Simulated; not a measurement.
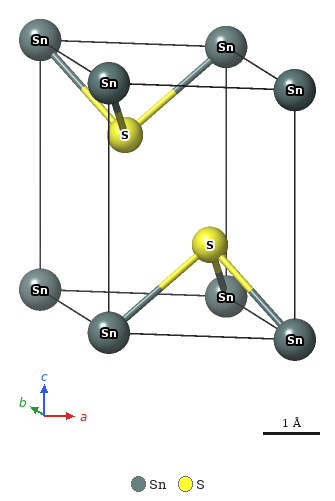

Normal modes of crystalline SnS2 relaxed at 40 GPa, space group P-3m1 (No. 164), at the zone centre. A ball-and-stick model of the cell of the calculation, seen slightly off an axis.

Level of theory: DFT PBEsol, scalar-relativistic, plane waves, PAW. (plane-wave cutoff 420 eV; k-point mesh 12 × 12 × 10; occupations fermi dirac; smearing width 0.15 eV; target pressure 40 GPa; no spin polarisation)

The frequencies depend somewhat on the k-mesh and the smearing.

Q: Give the spectrum at this point.

A: The calculation's cell holds 3 atoms, so there are 6 optical modes, in 3 levels when close ones are counted together. No level is unstable.

```csv
level,symmetry,frequency (cm⁻¹),activity
1,E_u,279,infrared-active
2,E_g,344,Raman-active
3,two close modes,380,not assigned
```

In this calculation the crystal has no gap, so free carriers would screen its infrared response.

The displacement patterns (one member of each degenerate set):

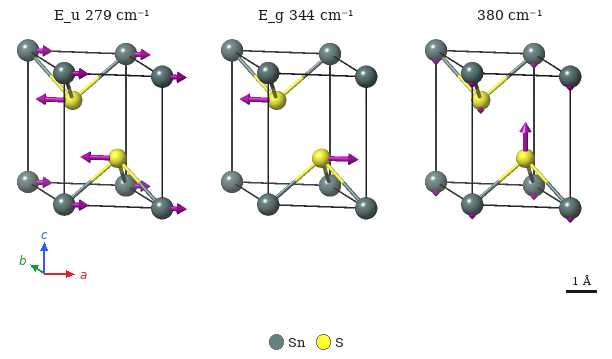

The PBEsol phonon run behind this took 42 s (wall time) on one thread of AMD EPYC 9R45 (Zen 5), with a peak memory of 1.3 GiB. Command: `dft run input.yaml --threads 1 --pin off --max-ram 3072MiB --backend cpu --events-out ev --progress --plain --runs-dir out`. The host was shared, so the time is rough. The program was a development build.
